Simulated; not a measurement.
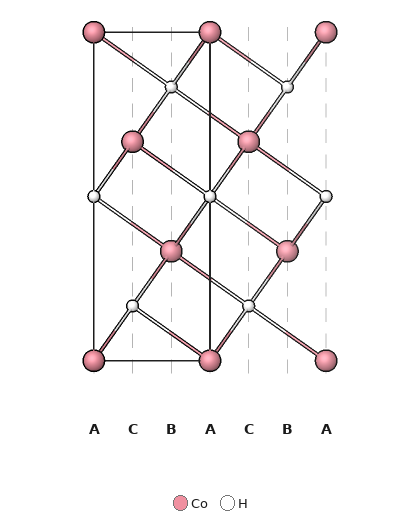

The picture looks along a close-packed row of the hexagonal mesh; [111] points upwards. The dashed lines mark the three columns A (0, 0), B (1/3, 2/3) and C (2/3, 1/3). The box is the hexagonal cell of the face-centred cubic lattice. The sequence starts with the first layer at or above the cell's origin.

CoH (space group Fm-3m, No. 225): the input geometry of an electronic-structure calculation (not necessarily at equilibrium).

List the layers of one repeat.

Co(A) – H(C) – Co(B) – H(A) – Co(C) – H(B) (six layers in 6.38 Å).

How are the H layers alone stacked?

H layers alone: CAB, the cubic close-packed type.

Which positions between or in the H layers do the other atoms fill?

Co: three octahedral sites, counted in one hexagonal cell.

Timing: the PBE single point behind this (2 atoms in its input) took 18 s (wall time) on one thread (processor not recorded). The program was a development build.
